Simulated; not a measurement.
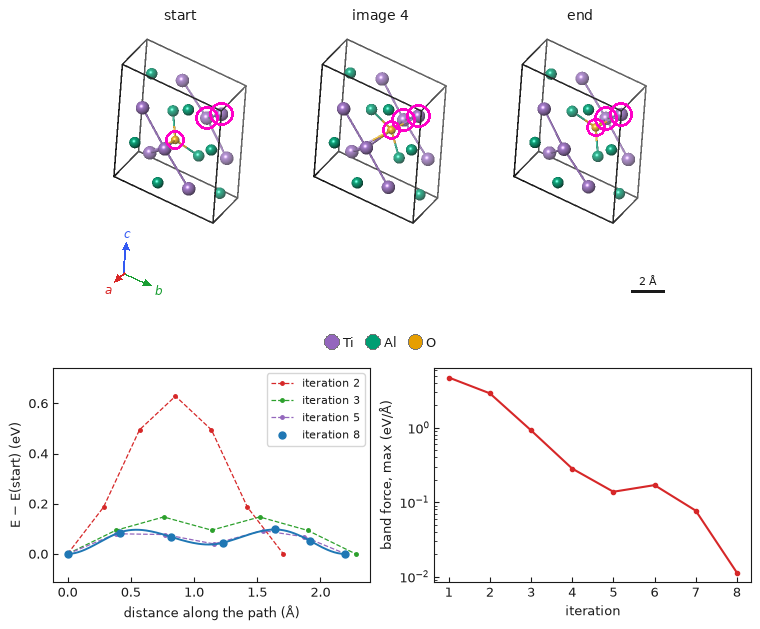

A nudged-elastic-band calculation for a defect cell of composition Ti8Al8O (17 atoms in the cell). Images are numbered from 0 (start) to 6 (end). The plot follows the band through its iterations. A ball-and-stick model of the simulation cell (origin moved), seen slightly off an axis. The atoms that move most are ringed. Bonds to atoms that aren't drawn are left out.

The calculation used DFT PBE, scalar-relativistic, plane waves, PAW. Run with plane-wave cutoff 420 eV; k-point mesh 4 × 4 × 4; Gaussian smearing 0.1 eV; 5 movable images; climbing image.

How did the profile develop, and is the result final?

The run is converged, with reservations. The band converged in 8 iterations. The largest component of the band force went from 4.7 to 0.011 eV/Å. The climbing image converged on the top of the path. Its curvatures weren't checked. The first iteration put the highest image at 1.320 eV. The barrier is about 0.097 eV in both directions, with image 4 at the top; the ends have the same energy. The profile has 2 maxima (images 1, 4) with a dip at image 3 (+0.045 eV), so the process runs in steps.

Limits of the set-up: the periodic images lie only 7.0 Å apart, so the values are limited by the cell's size.

The run took 26 min on 4 threads of Intel(R) Xeon(R) Processor @ 2.50GHz (Skylake/Cascade Lake), on a shared host, peak memory 3 GiB.
